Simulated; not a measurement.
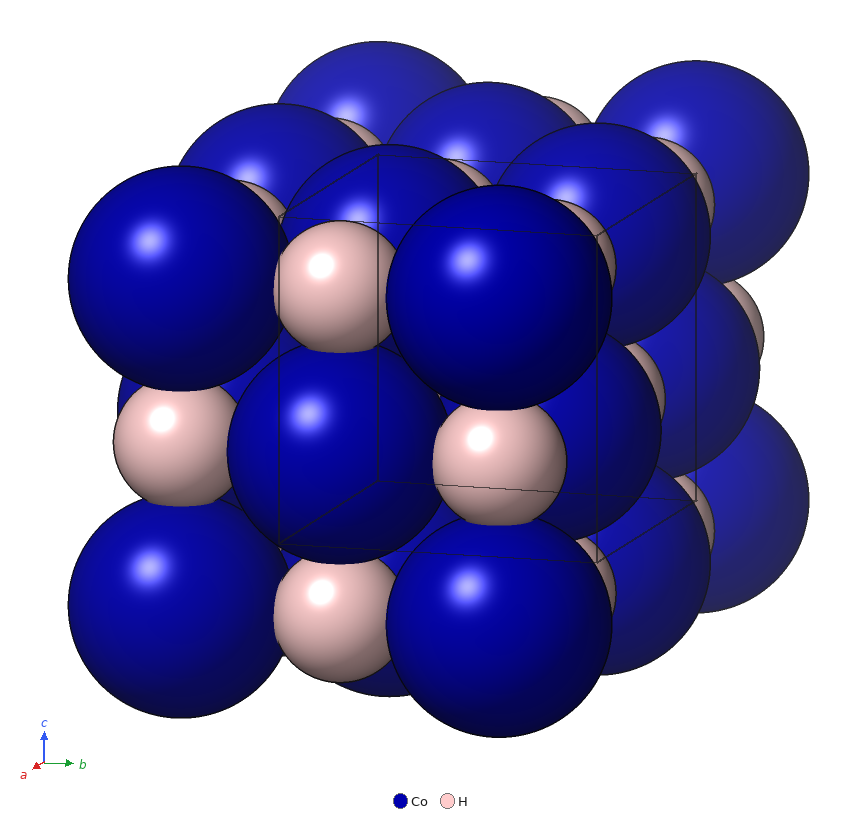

Space-filling representation of a periodic structure, projected slightly off an axis. The solid frame is a single conventional unit cell within a 2×1×1 block.

Give a description of the structure.

- The structure is one of CoH.
- Its lattice is face-centred cubic, its space group Fm-3m (No. 225).
- The arrangement is known as rock salt (NaCl type).
- In the cell are 4 Co, 4 H, which makes 4 formula units.
- Each Co is bonded to six H in an octahedral arrangement. H is linked to six Co in an octahedral arrangement. Not all metal-metal contacts are counted.

The initial geometry was a structure listed in the Materials Project. It was relaxed with DFT PBE, scalar-relativistic, plane waves, PAW under a constraint or pressure on the cell, so some stress remains.

Timing: the run behind this (2 atoms in its input) took 37 s of wall time on one thread (processor not recorded). The program was a development build.
